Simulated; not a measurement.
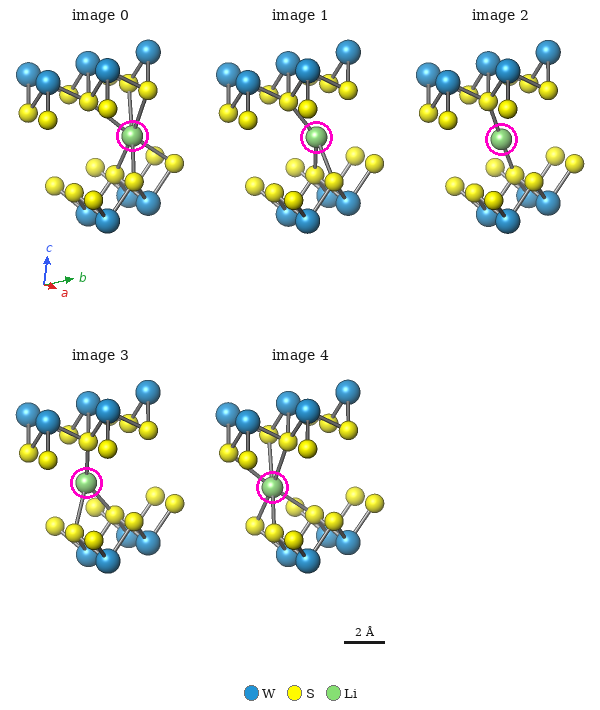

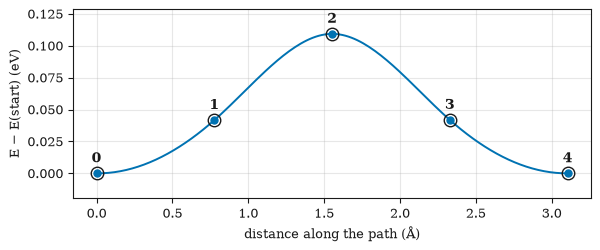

NEB run on a defect cell of composition LiW₄S₈ (cell charge +1) (13 atoms in the cell). Images are numbered from 0 (start) to 4 (end). A ball-and-stick model of the atoms within 5.2 Å of the middle of the path, seen slightly off an axis. The moving atom is ringed, with any periodic copies. Bonds to atoms that aren't drawn are left out.

These are results of DFT PBE, scalar-relativistic, plane waves, PAW, not measurements. Run with plane-wave cutoff 420 eV; k-point mesh 3 × 3 × 3; Gaussian smearing 0.02 eV; 3 movable images; climbing image.

**What happens along the path, and what is the barrier?**

The barrier is about 0.109 eV in both directions, with image 2 at the top; the ends have the same energy. The Li atom travels furthest, 3.19 Å from end to end, along −b, on a path that bends up to 0.17 Å away from the straight line. At the highest image its nearest neighbour (S) is 2.38 Å away, against 2.70 Å at the start, and the surrounding atoms stand up to 0.04 Å off the mean of their end positions. The band converged in 4 iterations, with a climbing image at the top.

Limits of the set-up: the periodic images lie only 6.4 Å apart, so the values are limited by the cell's size; the cell is charged, on a uniform background, and energies carry no finite-size correction.

Cost: 2.1 min on 4 threads of Arm Neoverse V1, on a shared host, peak memory 1.4 GiB.
